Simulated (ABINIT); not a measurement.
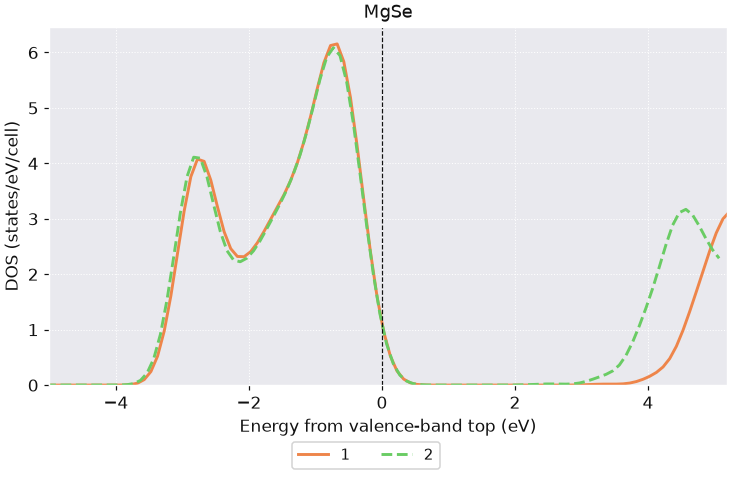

Total densities of states of wurtzite MgSe, space group P6_3mc (No. 186), 4 atoms in the cell (a = 4.221 Å, c = 6.817 Å (hexagonal axes)), by two methods on the same cell. The DOS curves are built from the levels of the k mesh with Gaussians 0.55 eV wide, which also blur the band edges; ripples of that width can come from the mesh. Each is counted from its own valence-band top.

> Which curve is which? The methods: r2SCAN, PBEsol.

1 is r2SCAN; 2 is PBEsol. r2SCAN gives a gap of 3.36 eV and PBEsol gives a gap of 2.52 eV.

Settings. r2SCAN: JTH PAW PBE v2.0, no spin polarisation, no spin-orbit coupling, 7×7×4 k mesh, 626 eV cutoff, Fermi-Dirac smearing of 0.05 eV (ABINIT). PBEsol: JTH PAW PBE v2.0, no spin polarisation, no spin-orbit coupling, 7×7×4 k mesh, 517 eV cutoff, Fermi-Dirac smearing of 0.05 eV (ABINIT 10.8.3 (patched build)).

Gaps are the smallest over all k points computed. The PAW data sets were made with another functional. Spin-orbit coupling is left out, which matters for Se. LDA, GGA and most meta-GGA functionals understate gaps. The usual form of MgSe is rocksalt.

Wall-clock times with 4 atoms in the input: PBEsol band structure, 2.1 min; r2SCAN band structure, 8.2 min. They ran on one thread of Arm Neoverse V2. Launch command: `abinit run.abi > log 2>&1`. Each time covers all that its run computed. The hosts were shared, so the times are rough.
